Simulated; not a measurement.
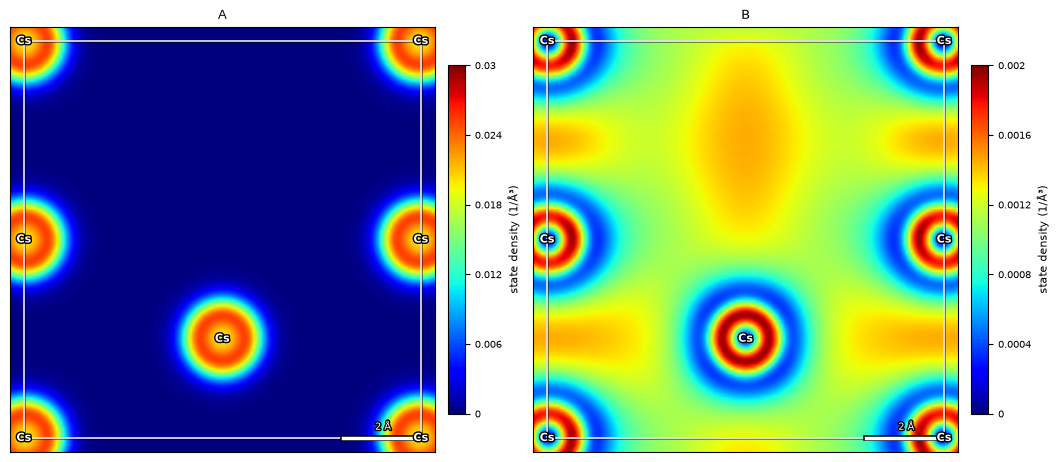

Cs: densities of the states in two energy windows, on the (001) plane of the conventional cell.

Space group Pm-3n. This isn't the usual form at ambient conditions. The cell comes from a database of computed structures, not from a measurement.

These are results of an electronic-structure code, DFT PBE, scalar-relativistic, plane waves, PAW, not measurements.

The plotted fields are those of the smooth pseudo-waves, so they aren't physical inside the PAW spheres.

The windows, about the Fermi level, are −23.91 to −23.84 eV and −0.25 to +0.25 eV. Which panel shows which?

Panel A: −23.91 to −23.84 eV, a separate group of bands (semicore or deep states), mainly Cs 5s (over 95 %).
Panel B: −0.25 to +0.25 eV, the states at the Fermi level, mainly Cs 6s (over 95 %).
The characters are Löwdin shares on a minimal set of atomic orbitals.

Time and hardware: of two timed runs behind this (inputs of 8 atoms), the shorter needed 66 s of wall time and the longer 92 s, on 2 threads of Arm Neoverse N1. The hosts were shared, so the times are rough. The program was a development build.
